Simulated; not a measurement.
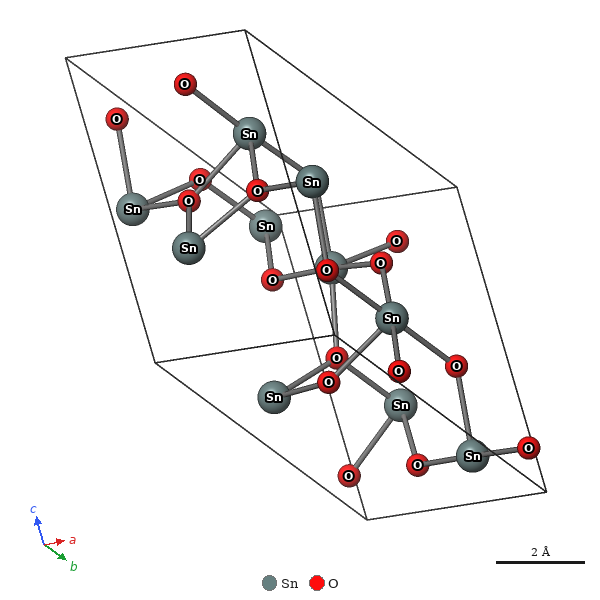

Shown here is a ball-and-stick view of the crystal, taken from a general direction. The box is the supercell; atoms on or close to its faces, edges and corners are drawn wherever they repeat. The host is SnO2, in a cell of 24 sites, and the cell carries a charge of +1.

Where does the cell differ from the host, and how?

Answer. An oxygen vacancy. Around the empty site lie three Sn and one O at about 2.2 to 2.5 Å.

All computed values are from DFT PBE, scalar-relativistic, plane waves, PAW. Settings: E_cut = 420 eV, k-point mesh 3×3×3, Gaussian smearing of 0.01 eV, collinear spins.

Does the cell have a net magnetic moment?

Answer. Yes, a net moment of 0.1 μB per cell in this solution, though bands are partly filled on the k-mesh, so it needn't be a moment of the defect.

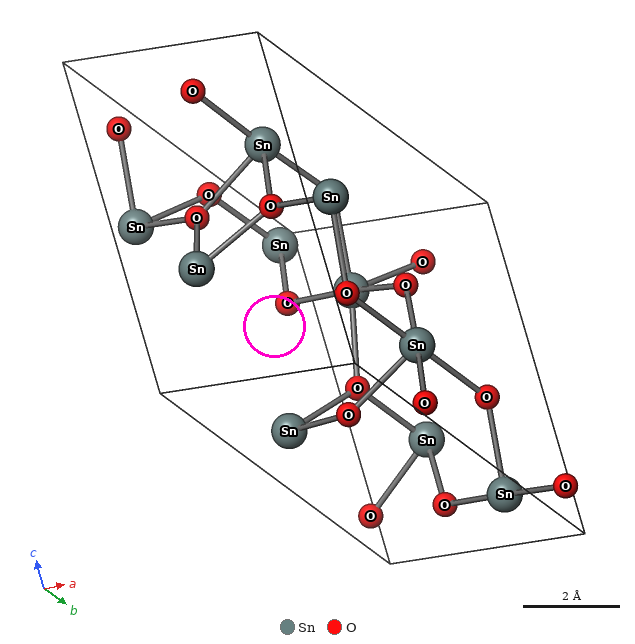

The same cell with a ring at the defect's site.

The atoms were relaxed in the host's cell with DFT PBE, scalar-relativistic, plane waves, PAW.

Run time: the PBE relaxation behind this (23 atoms in its input) took 2.5 min on 4 threads of Intel Xeon Platinum 8581C (Emerald Rapids), with a peak memory of 1.6 GiB. Command: `dft run input.yaml --threads 4 --pin off --max-ram 10240MiB --backend cpu --events-out ev --progress --plain --runs-dir out`. The machine was shared, and the program was a development build.
